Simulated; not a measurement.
# Single-point calculation of TaC

System: TaC (slab, 14 atoms in the cell).
Method: DFT PBEsol, scalar-relativistic, plane waves, PAW, no spin polarisation.

The structure derives from an entry of the Crystallography Open Database. It belongs to a series of runs on one base structure; here: cutoff: 360. Figures and captions count atoms from 1; the log counts them from 0 in places.

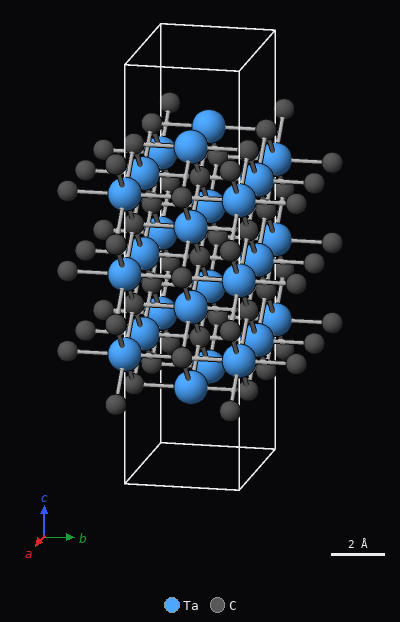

Figure 1. The input geometry (ball-and-stick view of the 2 × 1 repeat of the cell, with the vacuum cut short, seen slightly off an axis; bonded neighbours outside the cell are drawn too). Near neighbours in the crystal (not all of them lie inside the picture): Ta has 4 C at 2.22 Å; C has 4 Ta at 2.22 Å; Ta has 6 C at 2.22 Å; C has 6 Ta at 2.22 Å.

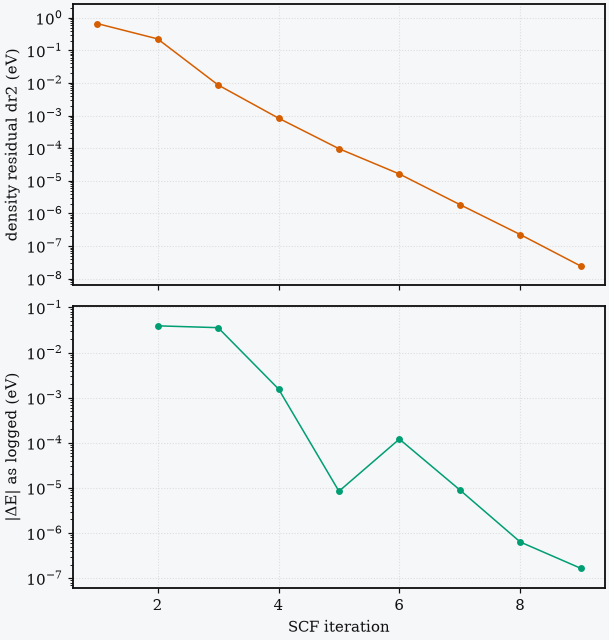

Figure 2. Convergence of the self-consistent field: density residual dr2 and size of the energy change against the SCF iteration. The residual falls at every step.

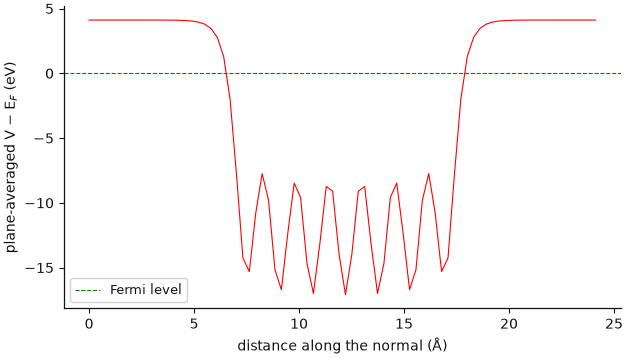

Figure 3. Plane average of the electrostatic potential energy of an electron across the cell, from the Fermi level. The vacuum level lies 4.11 eV above the Fermi level.

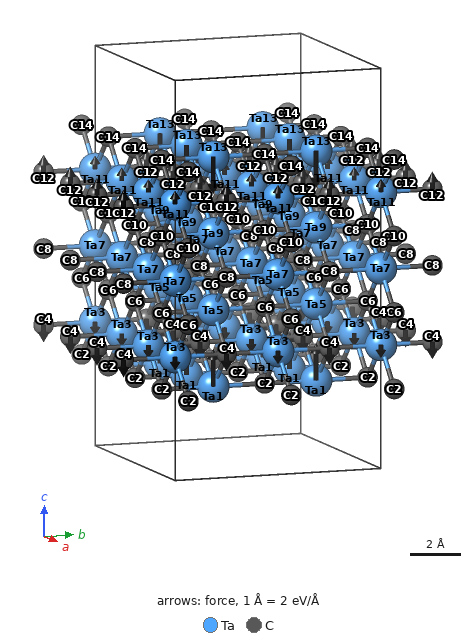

Figure 4. Forces on the atoms as black arrows (ball-and-stick view of the 3 × 2 repeat of the cell, with the vacuum cut short, seen slightly off an axis; bonded neighbours outside the cell are drawn too; atoms are numbered from 1 in the order of the input); the smallest are left out. The largest act on Ta1, Ta13 (3.06 eV/Å); C4, C12 (1.43 eV/Å); Ta3, Ta11 (1.09 eV/Å). The geometry is not a stationary point of this energy.

These pictures come from the run below.

Input
```yaml
crystal:
  lattice:
    - [3.1393031999, 0.0, 0.0]
    - [0.0, 4.4396451617, 0.0]
    - [0.0, 0.0, 24.4179095998]
  atoms:
    - { symbol: Ta, position: [0.5, 0.5, 0.3071515999] }
    - { symbol: C, position: [0.5, 0.0, 0.3071515999] }
    - { symbol: Ta, position: [0.0, 0.0, 0.3714343999] }
    - { symbol: C, position: [0.0, 0.5, 0.3714343999] }
    - { symbol: Ta, position: [0.5, 0.5, 0.4357172] }
    - { symbol: C, position: [0.5, 0.0, 0.4357172] }
    - { symbol: Ta, position: [0.0, 0.0, 0.5] }
    - { symbol: C, position: [0.0, 0.5, 0.5] }
    - { symbol: Ta, position: [0.5, 0.5, 0.5642828] }
    - { symbol: C, position: [0.5, 0.0, 0.5642828] }
    - { symbol: Ta, position: [0.0, 0.0, 0.6285656001] }
    - { symbol: C, position: [0.0, 0.5, 0.6285656001] }
    - { symbol: Ta, position: [0.5, 0.5, 0.6928484001] }
    - { symbol: C, position: [0.5, 0.0, 0.6928484001] }
basis:
  ecutwfc: 360
kpoints:
  mp_grid: { grid: [11, 8, 1] }
hamiltonian:
  xc: pbesol
scf:
  occupations: { method: gaussian, width: 0.1 }
output:
  forces: true
  stress: true
  eigenvalues: true
efield:
  axis: 3
  dipole_correction: true
  ramp_width: 0.04
```

Launch command:
```bash
dft run input.yaml --threads 2 --pin off --max-ram 5632MiB --backend cpu --events-out ev --progress --plain --runs-dir out
```

What the program printed
```
Warning: basis.ecutwfc = 360 eV is below the records' recommended 420 eV, and the density's cutoff is lower with it unless basis.ecutrho_ratio is high enough to keep the records' density cutoff: compare with a run at a higher cutoff
Engine: dft, aarch64-unknown-linux-gnu
Pseudopotentials: kind: paw
Pseudopotential: Ta, paw, valence charge 13, recommended cutoff 420 eV (normal), Ta.paw
Pseudopotential: C, paw, valence charge 4, recommended cutoff 420 eV (normal), C.paw
Functional definition: PBEsol
  exchange = pbesol_x
  correlation = pbesol_c
Crystal: 14 atoms, lattice volume = 340.322 Å³
Basis set: ecut = 360 eV, 5243 PW (Γ), exchange–correlation on 40×60×320 points (8 copies of the dense FFT grid, shifted against one another)
Bands: 74, of which v1, the nominal top of the filled ones, is band 60 counted from 1 (59 counted from 0)
Symmetry: 4 space group operations
k-points: 30 of 88
Non-local potential: Ta, projectors of the file, l = 0: 3, l = 1: 2, l = 2: 2, l = 3: 1
Non-local potential: C, projectors of the file, l = 0: 2, l = 1: 2, l = 2: 1
PAW form: soft (Blöchl's): semilocal exchange-correlation on the pseudo side does not see the compensation charge
PAW frozen core: Ta, regenerated for the run's functional, and the local potential with it (the file was generated under x = pbe(κ = 0.804, μ = 0.2195149727645171), c = pbe(β = 0.06672455060314922))
PAW frozen core: C, regenerated for the run's functional, and the local potential with it (the file was generated under x = pbe(κ = 0.804, μ = 0.2195149727645171), c = pbe(β = 0.06672455060314922))
PAW one-centre angular grid: Ta, 590 points (default); XC on 64 Gauss nodes
PAW one-centre angular grid: C, 110 points (default); XC on 64 Gauss nodes
Initial density: superposition of atomic densities (neutral atoms: chi_scale 0, normalization atom), corrected by the library's trained network
Initial wavefunctions: pseudopotential atomic-orbital guess
Functional: x = pbesol(κ = 0.804, μ = 0.12345679012345678), c = pbesol(β = 0.046)
SCF iter   1: F=—  HF=-70374.677825 eV  |F-HF|=—  |Δ(HF+E_count)|=         —  Δρ=8.66e-3  dr2=6.64e-1  ethr=1.77e-3  p=0.000 e·Å  D=8.75e-14 V/Å  ΔV_dip=-0.00 eV  dr2_dipole=7.52e-6  V_vac-E_F(+/−)=4.27/4.27 eV  ⟨swp⟩=8.3  Hψ=10681  notcnv=0
efield: sawtooth ramp at fractional position 0.9800 (placed from the atoms, in the widest stretch of the axis that holds none; the zero of the levels goes with the place), width 0.0400; the density the first Hamiltonian is built on has a dipole p = 0.000 e·Å; the dipole correction subtracts the counter field D = 8.75e-14 V/Å, which shifts the + side's vacuum level by -0.00 eV against the − side's; the planar-averaged density in the ramp window peaks in size at 3.1e-5 e/Å³
preconditioner: auto → LDOS  [metal: Δε(μ)=0.040 eV  Ē_g=7.452 eV  σ=0.100 eV  W_gap=0.22  n_scr=60 (ndim 8)  ℏωp=16.0 eV  f_vac=0.471  D(μ)=6.15/eV (n_scr^D=32)  β→1.0]
SCF iter   2: F=—  HF=-70374.638749 eV  |F-HF|=—  |Δ(HF+E_count)|=   3.91e-2  Δρ=6.57e-3  dr2=2.25e-1  ethr=5.58e-4  p=-0.000 e·Å  D=-5.35e-5 V/Å  ΔV_dip=0.00 eV  dr2_dipole=1.04e-5  V_vac-E_F(+/−)=4.17/4.17 eV  ⟨swp⟩=2.1  Hψ=3758  notcnv=0  defer=194
SCF iter   3: F=—  HF=-70374.603151 eV  |F-HF|=—  |Δ(HF+E_count)|=   3.56e-2  Δρ=1.27e-3  dr2=8.70e-3  ethr=1.89e-4  p=-0.000 e·Å  D=-2.87e-5 V/Å  ΔV_dip=0.00 eV  dr2_dipole=6.95e-7  V_vac-E_F(+/−)=4.18/4.18 eV  ⟨swp⟩=2.0  Hψ=3139  notcnv=0  defer=194
SCF iter   4: F=—  HF=-70374.601589 eV  |F-HF|=—  |Δ(HF+E_count)|=   1.56e-3  Δρ=4.16e-4  dr2=8.35e-4  ethr=7.31e-6  p=-0.000 e·Å  D=-1.38e-5 V/Å  ΔV_dip=0.00 eV  dr2_dipole=3.34e-8  V_vac-E_F(+/−)=4.15/4.15 eV  ⟨swp⟩=3.0  Hψ=3856  notcnv=0  defer=194
SCF iter   5: F=—  HF=-70374.601597 eV  |F-HF|=—  |Δ(HF+E_count)|=   8.45e-6  Δρ=1.66e-4  dr2=9.67e-5  ethr=7.01e-7  p=-0.000 e·Å  D=-5.97e-6 V/Å  ΔV_dip=0.00 eV  dr2_dipole=4.47e-9  V_vac-E_F(+/−)=4.13/4.13 eV  ⟨swp⟩=2.0  Hψ=2965  notcnv=0  defer=194
SCF iter   6: F=—  HF=-70374.601476 eV  |F-HF|=—  |Δ(HF+E_count)|=   1.21e-4  Δρ=6.46e-5  dr2=1.62e-5  ethr=8.13e-8  p=-0.000 e·Å  D=-2.33e-6 V/Å  ΔV_dip=0.00 eV  dr2_dipole=1.04e-11  V_vac-E_F(+/−)=4.12/4.12 eV  ⟨swp⟩=2.4  Hψ=3198  notcnv=0  defer=97
SCF iter   7: F=—  HF=-70374.601485 eV  |F-HF|=—  |Δ(HF+E_count)|=   9.05e-6  Δρ=1.82e-5  dr2=1.87e-6  ethr=1.36e-8  p=-0.000 e·Å  D=-6.18e-7 V/Å  ΔV_dip=0.00 eV  dr2_dipole=2.36e-10  V_vac-E_F(+/−)=4.12/4.12 eV  ⟨swp⟩=2.4  Hψ=3043  notcnv=0  defer=97
SCF iter   8: F=—  HF=-70374.601486 eV  |F-HF|=—  |Δ(HF+E_count)|=   6.34e-7  Δρ=6.45e-6  dr2=2.25e-7  ethr=1.57e-9  p=-0.000 e·Å  D=-1.60e-7 V/Å  ΔV_dip=0.00 eV  dr2_dipole=7.88e-12  V_vac-E_F(+/−)=4.11/4.11 eV  ⟨swp⟩=3.3  Hψ=3817  notcnv=0  defer=97
SCF iter   9: F=-70374.601486 eV  HF=-70374.601486 eV  |F-HF|=1.89e-8  |Δ(HF+E_count)|=   1.66e-7  Δρ=2.32e-6  dr2=2.44e-8  ethr=8.40e-11  p=-0.000 e·Å  D=-4.84e-8 V/Å  ΔV_dip=0.00 eV  dr2_dipole=1.52e-13  V_vac-E_F(+/−)=4.11/4.11 eV  ⟨swp⟩=14.6  Hψ=11023  notcnv=0
SCF 1 converged in 9 iterations: F = -70374.601486 eV  dr2 = 2.44e-8
  greatest PAW one-centre occupation: 1.000 electrons in one spin orbital (limit 2), on the Ta atom at site 8 (counted from 0), in its partial waves of l = 0
SCF converged after 9 iterations
Free energy (F): -70374.601486 eV
Harris-Foulkes:  -70374.601486 eV  (|F-HF|=1.89e-8)
Internal energy: -70374.573203 eV  (E = F + TS)
E sigma→0 (E₀):  -70374.587345 eV
Entropy (-TS):   -0.028283 eV (-2.020 meV/atom)
Fermi energy:    6.713006 eV
Dipole field:    D = 0.000000 V/Å  (p = 0.000001 e·Å, saw-weighted, corrected)
Work function:   Φ+ = 4.1129 eV   Φ− = 4.1129 eV
Levels:          The Fermi level and band energies are counted from a zero that moves with the ramp; work functions are not
--- Per-component energies (eV) ---
  E_band       = -1986.897339
  E_kinetic    = 3177.003642
  E_local      = -117550.444601  (includes V_loc(G=0)·N_el)
  E_nonlocal   = 304.621976
  E_hartree    = 57388.824106
  E_xc         = -1854.211924
  E_vxc        = -1843.636013  (∫ρ·V_xc dr)
  E_paw        = -58572.684667  (= ΣΔE_a)
  E_vpaw       = -852.053423  (= ΣTr[D̂ρ^β])
  E_aug_tail   = 0.002226  (compensation charges beyond the density's cutoff)
  E_efield     = 0.000000  (sawtooth field / dipole correction)
  E_vefield    = 0.000000  (∫n·V_field dr)
  E_ewald      = 46730.672810
  E_core_change = 1.643229  (= ΣΔE_core)
  E_smearing   = -0.028283  (= −TS)
  E_closure    = -0.000000  (closes the sum)
  Σ components = -70374.601486   (vs F -70374.601486, Δ=0.00e0)
--- Forces (eV/Å), atoms counted from 1 ---
  atom   1  Ta     0.00000000     0.00000000     3.06460962
  atom   2  C      0.00000000     0.00000000    -0.28623609
  atom   3  Ta     0.00000000     0.00000000    -1.09303878
  atom   4  C      0.00000000     0.00000000    -1.42641267
  atom   5  Ta     0.00000000     0.00000000    -0.53778160
  atom   6  C      0.00000000     0.00000000     0.01827612
  atom   7  Ta     0.00000000     0.00000000    -0.00000009
  atom   8  C      0.00000000     0.00000000     0.00000081
  atom   9  Ta     0.00000000     0.00000000     0.53778177
  atom  10  C      0.00000000     0.00000000    -0.01827686
  atom  11  Ta     0.00000000     0.00000000     1.09303940
  atom  12  C      0.00000000     0.00000000     1.42641257
  atom  13  Ta     0.00000000     0.00000000    -3.06461031
  atom  14  C      0.00000000     0.00000000     0.28623621
  max |Σ_I F_I| component: 1.00e-7 eV/Å
--- Stress (GPa, compression-positive) ---
       -2.104828       0.000000       0.000000
        0.000000      -6.562331       0.000000
        0.000000       0.000000      -4.100635
  P = ⅓ Tr σ = -4.2559 GPa (-42.559 kbar)
--- Band table (eV; the first three rows and the last of 30) ---
  k-point 0: bands = ["-61.9027", "-61.8878", "-61.8109", "-61.7662", "-61.7662", "-61.6763", "-61.6762", "-28.7898", "-28.7043", "-28.6332", "-28.6180", "-28.5053", "-28.4837", "-28.4404", "-28.4230", "-28.3959", "-28.3291", "-28.3178", "-28.2369", "-28.2355", "-28.1800", "-28.1340", "-28.1041", "-28.1031", "-28.0550", "-28.0510", "-27.9783", "-27.9782", "-7.7538", "-6.7499", "-5.7569", "-5.4368", "-5.0515", "-3.8576", "-3.8070", "0.0041", "0.1183", "1.4906", "1.5980", "1.8494", "1.8873", "1.9871", "2.1317", "2.1383", "2.4337", "2.6775", "2.9984", "3.4317", "3.5771", "3.5912", "4.4153", "4.5991", "4.9285", "5.5179", "5.6082", "5.6564", "5.7849", "6.0990", "6.1499", "6.2944", "6.6611", "6.9055", "6.9148", "7.2321", "7.4013", "7.5013", "7.8274", "7.9467", "8.2611", "8.3645", "8.4161", "8.9680", "9.2261", "9.3253"]
  k-point 1: bands = ["-61.9016", "-61.8877", "-61.8118", "-61.7659", "-61.7659", "-61.6769", "-61.6768", "-28.7865", "-28.7300", "-28.7051", "-28.5675", "-28.5121", "-28.4762", "-28.4227", "-28.4010", "-28.3881", "-28.3182", "-28.3147", "-28.2899", "-28.1844", "-28.1745", "-28.1538", "-28.1028", "-28.1013", "-28.0596", "-28.0482", "-27.9830", "-27.9830", "-7.6090", "-6.6143", "-5.7007", "-5.3168", "-4.9736", "-3.7464", "-3.7091", "-0.1887", "-0.0953", "1.2752", "1.2868", "1.7363", "1.8807", "1.9056", "2.0034", "2.0463", "2.4355", "2.5979", "2.8964", "3.3195", "3.3500", "3.4145", "4.2282", "4.4183", "4.7757", "5.0284", "5.3185", "5.4651", "5.7118", "5.8045", "6.0866", "6.5797", "6.6650", "6.7907", "6.9292", "7.3088", "7.5362", "7.6321", "7.8638", "8.1385", "8.3186", "8.4839", "8.5885", "8.7850", "9.2306", "9.5197"]
  k-point 2: bands = ["-61.8989", "-61.8872", "-61.8141", "-61.7650", "-61.7649", "-61.6784", "-61.6782", "-28.8199", "-28.7630", "-28.7226", "-28.6321", "-28.4644", "-28.4279", "-28.4052", "-28.3979", "-28.3667", "-28.3217", "-28.3069", "-28.2527", "-28.1988", "-28.1804", "-28.1701", "-28.0974", "-28.0961", "-28.0599", "-28.0419", "-27.9955", "-27.9953", "-7.2008", "-6.2304", "-5.6034", "-4.9703", "-4.8051", "-3.4735", "-3.4377", "-0.6514", "-0.5612", "0.6829", "0.7310", "1.2772", "1.7244", "1.7500", "1.7844", "1.8574", "2.3334", "2.4191", "2.6827", "2.8218", "2.8499", "3.0854", "3.6656", "3.7060", "3.9253", "4.3969", "4.9232", "5.1837", "5.6295", "5.8088", "5.8586", "6.8000", "6.8471", "7.4117", "7.4248", "7.4365", "7.4992", "7.9841", "8.3334", "8.3666", "8.4111", "8.6603", "8.9265", "9.0539", "9.4664", "9.6826"]
  k-point 29: bands = ["-61.8786", "-61.8703", "-61.8015", "-61.7487", "-61.7487", "-61.6644", "-61.6641", "-28.8806", "-28.8332", "-28.7516", "-28.6624", "-28.6468", "-28.5372", "-28.5304", "-28.4812", "-28.4736", "-28.4402", "-28.4068", "-28.3499", "-28.3223", "-28.3216", "-28.2900", "-28.2064", "-28.1499", "-28.1456", "-28.1406", "-28.0747", "-28.0729", "-4.8773", "-4.7944", "-4.3715", "-4.1489", "-3.8950", "-2.4168", "-2.4086", "-1.6065", "-1.4761", "-0.5990", "-0.4099", "0.7339", "0.7831", "1.4078", "1.4355", "1.4465", "1.4609", "1.4867", "1.7130", "1.7484", "1.8513", "1.8920", "2.7043", "2.8116", "2.8787", "2.9370", "4.0825", "4.1040", "6.9314", "6.9623", "7.9705", "8.2840", "8.4188", "8.5580", "8.6064", "8.8727", "8.9957", "9.1107", "9.1693", "9.5601", "9.5641", "9.6335", "9.6517", "9.8825", "9.8952", "10.0650"]
```

Summary

```json
{"quantity": "outcome", "value": "converged"}
{"quantity": "electrons treated", "value": "119"}
{"quantity": "free energy", "value": "−70374.6015 eV"}
{"quantity": "work function, top face", "value": "4.11 eV"}
{"quantity": "work function, bottom face", "value": "4.11 eV"}
{"quantity": "Fermi energy", "value": "6.713 eV"}
{"quantity": "gap on the k-point mesh", "value": "none (metallic)"}
{"quantity": "work function (upper face)", "value": "4.11 eV"}
{"quantity": "largest force (length of the vector)", "value": "3.065 eV/Å"}
{"quantity": "hardware", "value": "2 threads of Arm Neoverse V1, 24 GiB of memory available, shared host"}
{"quantity": "wall time", "value": "35 s (CPU time 69 s)"}
{"quantity": "peak memory", "value": "0.76 GiB"}
```

Warnings of the run: the cutoff is below the recommended one. Spin–orbit coupling is left out, which matters for Ta.
